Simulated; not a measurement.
Geometry relaxation of Ta$_{4}$C$_{5}$ (part 2 of 3)

Continued. System: Ta$_{4}$C$_{5}$ (slab, 9 atoms in the cell). Method: DFT PBEsol, scalar-relativistic, plane waves, PAW, no spin polarisation; cutoff 420 eV, 9×9×1 k-mesh, Gaussian smearing of 0.1 eV. The structure derives from an entry of the Crystallography Open Database. The input holds or restrains some coordinates. It belongs to a series of runs on one base structure; here: C put at a bridge C-Ta site.

Geometry of the input (Å; fractional positions):
```
3.1393  0.0000  0.0000
0.0000  3.1393  0.0000
0.0000  0.0000  25.6595
Ta 0.5000  0.5000  0.3313
C  0.0000  0.0000  0.3313
Ta 0.0000  0.0000  0.4178
C  0.5000  0.5000  0.4178
Ta 0.5000  0.5000  0.5017
C  0.0000  0.0000  0.5050
Ta 0.0000  0.0000  0.5850
C  0.5000  0.5000  0.5920
C  0.2500  0.7500  0.6707
```

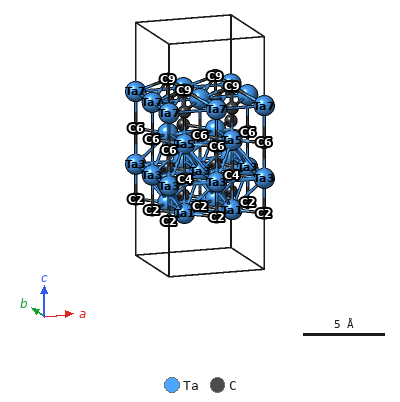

**Figure 1.** The geometry at step 10 of the log (ball-and-stick view of the 2 × 2 repeat of the cell, with the vacuum cut short, seen slightly off an axis; atoms are numbered from 1 in the order of the input).

Output, continued
```
relax step   7: F+E_penalty+E_count = -40459.75420683 eV  Δ(F+E_penalty+E_count) = -1.052e-1 eV  max|allowed force component| = 4.030e-1 eV/Å  Δτ_max = 0.1859 Å  (5 SCF iters, dr2 threshold 1.00e-4 eV, accepted)
efield: sawtooth ramp at fractional position 0.9810 (handed on by an earlier solve), width 0.0400; the density the first Hamiltonian is built on has a dipole p = -0.206 e·Å; the dipole correction subtracts the counter field D = -1.48e-1 V/Å, which shifts the + side's vacuum level by +3.79 eV against the − side's; the planar-averaged density in the ramp window peaks in size at 1.4e-6 e/Å³
preconditioner: auto → LDOS  [metal: Δε(μ)=0.015 eV  Ē_g=8.100 eV  σ=0.100 eV  W_gap=0.08  n_scr=46 (ndim 8)  ℏωp=14.8 eV  f_vac=0.561  D(μ)=4.68/eV (n_scr^D=14)  β→1.0]
SCF 8 converged in 6 iterations: F = -40459.840751 eV  dr2 = 2.92e-6
  Residual-converged pass: ⟨swp⟩=1.1  Hψ=1228  notcnv=0  max |occ|·‖R‖ = 7.0e-9 eV (tolerance 1.0e-8 eV)  dr2=2.92e-6  dr2_onsite=1.41e-8  max |Δocc| = 4.0e-11
relax step   8: F+E_penalty+E_count = -40459.84075146 eV  Δ(F+E_penalty+E_count) = -8.654e-2 eV  max|allowed force component| = 4.550e-1 eV/Å  Δτ_max = 0.1861 Å  (6 SCF iters, dr2 threshold 3.35e-5 eV, accepted)
efield: sawtooth ramp at fractional position 0.9810 (handed on by an earlier solve), width 0.0400; the density the first Hamiltonian is built on has a dipole p = -0.193 e·Å; the dipole correction subtracts the counter field D = -1.38e-1 V/Å, which shifts the + side's vacuum level by +3.54 eV against the − side's; the planar-averaged density in the ramp window peaks in size at 3.3e-6 e/Å³
preconditioner: auto → LDOS  [metal: Δε(μ)=0.027 eV  Ē_g=8.082 eV  σ=0.100 eV  W_gap=0.15  n_scr=46 (ndim 8)  ℏωp=14.8 eV  f_vac=0.561  D(μ)=4.57/eV (n_scr^D=14)  β→1.0]
SCF 9 converged in 6 iterations: F = -40459.901863 eV  dr2 = 5.78e-6
relax step   9: F+E_penalty+E_count = -40459.90186275 eV  Δ(F+E_penalty+E_count) = -6.111e-2 eV  max|allowed force component| = 1.221e0 eV/Å  Δτ_max = 0.1959 Å  (6 SCF iters, dr2 threshold 4.41e-5 eV, accepted)
efield: sawtooth ramp at fractional position 0.9810 (handed on by an earlier solve), width 0.0400; the density the first Hamiltonian is built on has a dipole p = -0.171 e·Å; the dipole correction subtracts the counter field D = -1.23e-1 V/Å, which shifts the + side's vacuum level by +3.14 eV against the − side's; the planar-averaged density in the ramp window peaks in size at 3.5e-6 e/Å³
preconditioner: auto → LDOS  [metal: Δε(μ)=0.063 eV  Ē_g=8.087 eV  σ=0.100 eV  W_gap=0.33  n_scr=46 (ndim 8)  ℏωp=14.8 eV  f_vac=0.561  D(μ)=4.20/eV (n_scr^D=14)  β→1.0]
SCF 10 converged in 5 iterations: F = -40459.931294 eV  dr2 = 2.96e-5
relax step  10: F+E_penalty+E_count = -40459.93129406 eV  Δ(F+E_penalty+E_count) = -2.943e-2 eV  max|allowed force component| = 1.657e-1 eV/Å  Δτ_max = 0.0616 Å  (5 SCF iters, dr2 threshold 1.00e-4 eV, accepted)
efield: sawtooth ramp at fractional position 0.9810 (handed on by an earlier solve), width 0.0400; the density the first Hamiltonian is built on has a dipole p = -0.167 e·Å; the dipole correction subtracts the counter field D = -1.19e-1 V/Å, which shifts the + side's vacuum level by +3.06 eV against the − side's; the planar-averaged density in the ramp window peaks in size at 3.4e-6 e/Å³
preconditioner: auto → LDOS  [metal: Δε(μ)=0.062 eV  Ē_g=8.044 eV  σ=0.100 eV  W_gap=0.31  n_scr=46 (ndim 8)  ℏωp=14.8 eV  f_vac=0.559  D(μ)=4.31/eV (n_scr^D=14)  β→1.0]
SCF 11 converged in 7 iterations: F = -40459.932345 eV  dr2 = 8.96e-9
relax step  11: F+E_penalty+E_count = -40459.93234548 eV  Δ(F+E_penalty+E_count) = -1.051e-3 eV  max|allowed force component| = 1.485e-1 eV/Å  Δτ_max = 0.0355 Å  (7 SCF iters, dr2 threshold 1.72e-6 eV, accepted)
efield: sawtooth ramp at fractional position 0.9810 (handed on by an earlier solve), width 0.0400; the density the first Hamiltonian is built on has a dipole p = -0.166 e·Å; the dipole correction subtracts the counter field D = -1.19e-1 V/Å, which shifts the + side's vacuum level by +3.06 eV against the − side's; the planar-averaged density in the ramp window peaks in size at 3.4e-6 e/Å³
preconditioner: auto → LDOS  [metal: Δε(μ)=0.035 eV  Ē_g=8.073 eV  σ=0.100 eV  W_gap=0.19  n_scr=46 (ndim 8)  ℏωp=14.8 eV  f_vac=0.560  D(μ)=4.42/eV (n_scr^D=14)  β→1.0]
SCF 12 converged in 5 iterations: F = -40459.933544 eV  dr2 = 8.90e-7
relax step  12: F+E_penalty+E_count = -40459.93354375 eV  Δ(F+E_penalty+E_count) = -1.198e-3 eV  max|allowed force component| = 1.353e-2 eV/Å  Δτ_max = 0.0179 Å  (5 SCF iters, dr2 threshold 1.38e-6 eV, accepted)
iter 1 solved again at ethr=1.23e-9 eV; its pass at ethr=3.10e-3 eV (dr2=8.83e-7 eV) is discarded
SCF iter   1: F=—  HF=-40459.933584 eV  |F-HF|=—  |Δ(HF+E_count)|=         —  Δρ=9.77e-6  dr2=8.83e-7  ethr=1.23e-9  p=-0.166 e·Å  D=-1.19e-1 V/Å  ΔV_dip=3.05 eV  dr2_dipole=8.21e-8  V_vac-E_F(+/−)=6.50/3.45 eV  ⟨swp⟩=1.0  Hψ=2850  notcnv=0
efield: sawtooth ramp at fractional position 0.9810 (handed on by an earlier solve), width 0.0400; the density the first Hamiltonian is built on has a dipole p = -0.166 e·Å; the dipole correction subtracts the counter field D = -1.19e-1 V/Å, which shifts the + side's vacuum level by +3.05 eV against the − side's; the planar-averaged density in the ramp window peaks in size at 3.5e-6 e/Å³
preconditioner: auto → LDOS  [metal: Δε(μ)=0.030 eV  Ē_g=8.071 eV  σ=0.100 eV  W_gap=0.17  n_scr=46 (ndim 8)  ℏωp=14.8 eV  f_vac=0.560  D(μ)=4.41/eV (n_scr^D=14)  β→1.0]
SCF iter   2: F=—  HF=-40459.933545 eV  |F-HF|=—  |Δ(HF+E_count)|=   3.94e-5  Δρ=4.71e-6  dr2=2.04e-7  ethr=1.23e-9  p=-0.166 e·Å  D=-1.19e-1 V/Å  ΔV_dip=3.05 eV  dr2_dipole=2.60e-8  V_vac-E_F(+/−)=6.50/3.45 eV  ⟨swp⟩=2.0  Hψ=1529  notcnv=0
SCF iter   3: F=-40459.933545 eV  HF=-40459.933545 eV  |F-HF|=9.94e-9  |Δ(HF+E_count)|=   3.43e-8  Δρ=3.09e-6  dr2=4.27e-8  ethr=1.39e-10  p=-0.166 e·Å  D=-1.19e-1 V/Å  ΔV_dip=3.05 eV  dr2_dipole=6.69e-10  V_vac-E_F(+/−)=6.50/3.45 eV  ⟨swp⟩=13.4  Hψ=9719  notcnv=0
SCF 13 converged in 3 iterations: F = -40459.933545 eV  dr2 = 4.27e-8
relax step  13: F+E_penalty+E_count = -40459.93354454 eV  Δ(F+E_penalty+E_count) = -7.910e-7 eV  max|allowed force component| = 1.355e-2 eV/Å  Δτ_max = 0.0000 Å  (3 SCF iters, accepted)
```

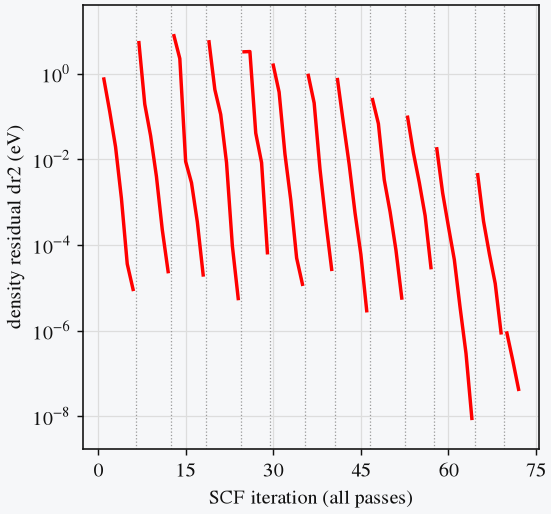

**Figure 2.** Convergence of the self-consistent field: density residual dr2 against the SCF iteration. The dotted lines part the SCF passes of the relaxation: geometry steps, rejected trials and re-solves on a re-selected basis. The 13 passes take 3 to 7 iterations each, 72 in all.

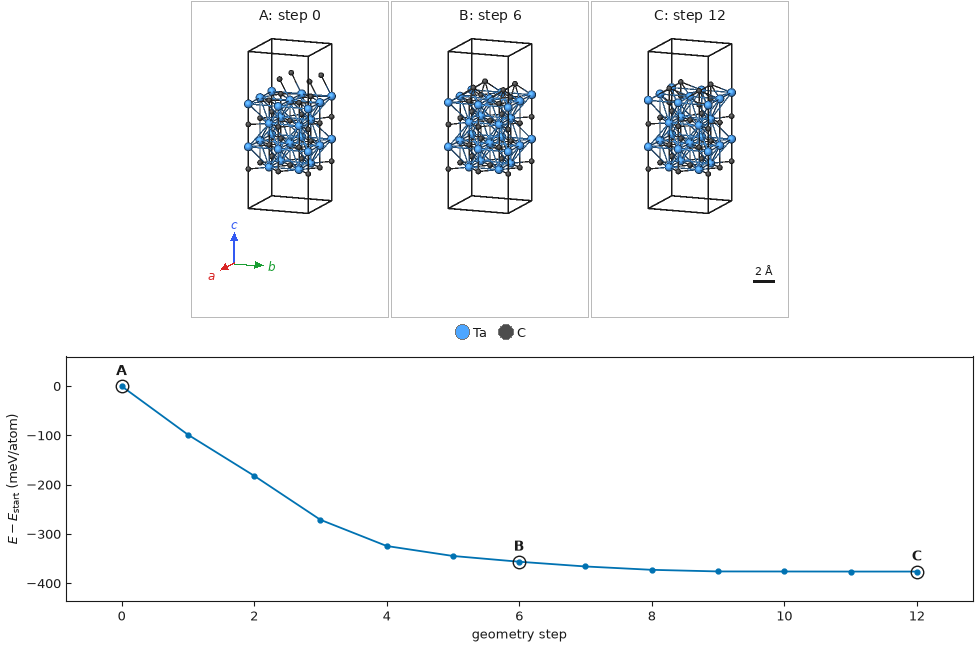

**Figure 3.** Frames of the restrained relaxation (ball-and-stick view of the 2 × 2 repeat of the cell, with the vacuum cut short, seen slightly off an axis) above the curves, on which the letters mark them (the first geometry is step 0 here and step 1 in the log).

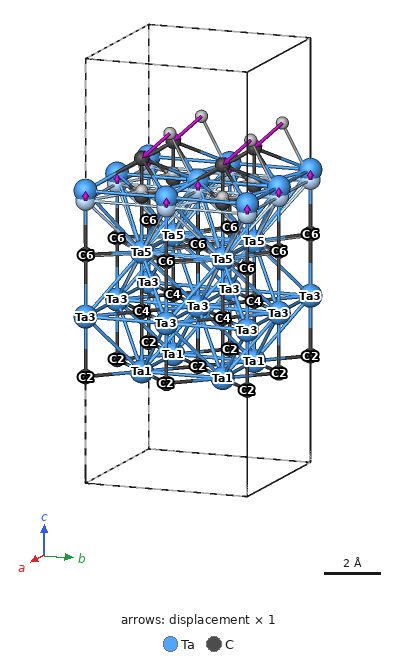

**Figure 4.** Start (faint) and end (solid) with the displacements as pink arrows, at true length (ball-and-stick view of the 2 × 2 repeat of the cell, with the vacuum cut short, seen slightly off an axis). After 12 geometry steps the energy has fallen by 376 meV per atom. The largest force component left free by the constraints goes from 3.6 to 0.014 eV/Å. The atom that moves furthest is C9 (1.38 Å). By element the largest moves are C 1.38 Å, Ta 0.37 Å. The lattice vectors keep their values. Distances before and after: Ta7–C9 3.990 → 2.436 Å, C8–C9 2.305 → 1.392 Å, C6–Ta7 2.054 → 2.368 Å, Ta5–C8 2.317 → 2.070 Å. New near contacts form: C8–C9 (2.30 → 1.39 Å), Ta7–C9 (3.32 → 2.44 Å), Ta7–C9 (3.99 → 2.44 Å). Among the angles that change: Ta5–C8–Ta7 85.4° → 99.9°, Ta7–C8–Ta7 170.8° → 160.1°. (Atoms are counted from 1 in the order of the input.)

```
WARN: The output density's exchange-correlation potential varies sharply where the density is thin. Do not read a vacuum level from v_tot or v_xc, or from such a field of the output density. On a cell that repeats whose density bears no net charge and no dipole along the vacuum's axis use v_es (v_loc + v_h of the components); under efield.dipole_correction with no amplitude use v_es + v_field, which holds any external_charges[].barrier, or the levels of the report's work_function block, which leave it out; under a non-zero efield.amplitude the vacuum is tilted and has no level; on a cell that repeats and bears such a dipole with no correction it is tilted too, and efield.dipole_correction with no amplitude gives each side of its ramp a level where efield: is served; in a cell that repeats whose density bears a net charge (total_charge, or a fill off its count) it is curved and has none; of a slab under crystal.periodic whose density bears no net charge use v_es, which has a level on each side, short of where the two are joined; of another it falls or rises all the way out and has none; of a slab beside external_charges read slab_vacuum_level instead, which it has where they leave it neutral. The grid or the basis barely resolves most such structure, and the values can differ between equally converged runs; as a rule a tighter scf.convergence.dr2_threshold does not remove it. Where the density itself ripples (under the LDA too) a higher basis.ecutwfc lessens it. The files hold the spikes' plane waves up to the density's cutoff. Files: v_tot_of_output_density and the like, and their columns of v_z.tsv (output.write_potential); v_xc_of_output_density and the like, and their columns of v_comp_z.tsv (output.write_potential_components). Measured: with its Gaussian average of σ = 0.25 Å subtracted twice, the exchange-correlation potential is over 0.1 eV at 44 of the grid points where the equally averaged density (valence and model cores) is under 1e-3 e/Å³, and 0.192 eV at the most among them, at an averaged density of 1.7e-8 e/Å³. The input density's (outcome.potential() and, of a run that writes arrays, v_tot and v_xc) is over 0.1 eV, so measured, at 5 points of its own thin density, 0.176 eV at the most. See output.write_potential in the manual, Limitations
SCF converged after 3 iterations
Free energy (F): -40459.933545 eV
Harris-Foulkes:  -40459.933545 eV  (|F-HF|=9.94e-9)
Internal energy: -40459.911516 eV  (E = F + TS)
E sigma→0 (E₀):  -40459.922530 eV
Entropy (-TS):   -0.022029 eV (-2.448 meV/atom)
Fermi energy:    4.013869 eV
Dipole field:    D = -0.119001 V/Å  (p = -0.166304 e·Å, saw-weighted, corrected)
Work function:   Φ+ = 6.5011 eV   Φ− = 3.4476 eV
Levels:          The Fermi level and band energies are counted from a zero that moves with the ramp; work functions are not
--- Per-component energies (eV) ---
  E_band       = -1342.471087
  E_kinetic    = 1904.388432
  E_local      = -84540.919708  (includes V_loc(G=0)·N_el)
  E_nonlocal   = 202.450652
  E_hartree    = 41352.193220
  E_xc         = -1107.137306
  E_vxc        = -1112.674867  (∫ρ·V_xc dr)
  E_paw        = -33565.532030  (= ΣΔE_a)
  E_vpaw       = -493.756124  (= ΣTr[D̂ρ^β])
  E_aug_tail   = 0.000622  (compensation charges beyond the density's cutoff)
  E_efield     = 0.009895  (sawtooth field / dipole correction)
  E_vefield    = -6.322087  (∫n·V_field dr)
  E_ewald      = 35293.674619
  E_core_change = 0.960088  (= ΣΔE_core)
  E_smearing   = -0.022029  (= −TS)
  E_closure    = 0.000000  (closes the sum)
  Σ components = -40459.933545   (vs F -40459.933545, Δ=0.00e0)
--- Forces (eV/Å), atoms counted from 1 ---
  atom   1  Ta    -0.00001740     0.00001740     2.88026103
  atom   2  C      0.00000931    -0.00000931    -1.41938998
  atom   3  Ta     0.00001914    -0.00001914    -0.03656845
  atom   4  C     -0.00015322     0.00015322    -1.43715376
  atom   5  Ta     0.00157644    -0.00157644    -0.00466876
  atom   6  C     -0.00015628     0.00015628    -0.00178197
  atom   7  Ta    -0.00115082     0.00115082    -0.00159755
  atom   8  C     -0.00046392     0.00046392     0.00732958
  atom   9  C      0.00033719    -0.00033719     0.01354524
  max |Σ_I F_I| component: 2.46e-5 eV/Å
--- Band table (eV; the first three rows and the last of 25) ---
  k-point 0: bands = ["-64.8598", "-64.5490", "-64.5133", "-64.4175", "-31.4228", "-31.3074", "-31.2960", "-31.2960", "-31.1400", "-31.0350", "-31.0350", "-30.9056", "-30.8318", "-30.8318", "-30.7871", "-30.7871", "-12.6594", "-10.0644", "-8.7705", "-8.2725", "-4.3601", "-1.2910", "-0.8947", "-0.1635", "0.2564", "0.4942", "0.5173", "0.5173", "1.3715", "1.8552", "2.0183", "2.0183", "2.2319", "2.2319", "2.3575", "2.5657", "2.5657", "4.0161", "4.0161", "4.6414", "5.0160", "5.1330", "5.1330", "5.3317", "6.0223"]
  k-point 1: bands = ["-64.8579", "-64.5461", "-64.5122", "-64.4159", "-31.4130", "-31.3442", "-31.3110", "-31.2894", "-31.1716", "-31.0430", "-31.0248", "-30.9484", "-30.8363", "-30.8328", "-30.8260", "-30.7855", "-12.4853", "-9.8411", "-8.5671", "-8.0739", "-4.3884", "-1.5207", "-0.9712", "-0.7026", "-0.3067", "-0.0057", "0.1997", "0.6303", "1.3213", "1.3433", "1.5843", "1.6219", "1.7273", "2.1789", "2.5381", "2.8729", "3.0135", "3.2743", "3.9483", "4.6254", "4.6494", "5.3479", "5.9549", "6.4375", "6.7938"]
```

Timing: the PBEsol relaxation behind this (9 atoms in its input) took 10 min of wall time on one thread of AMD EPYC 7R43 (Zen 3), with a peak memory of 0.59 GiB. Launch command: `dft run input.yaml --threads 1 --pin off --max-ram 2560MiB --backend cpu --events-out ev --progress --plain --runs-dir out`. The host was shared, so the time is rough. The program was a development build.
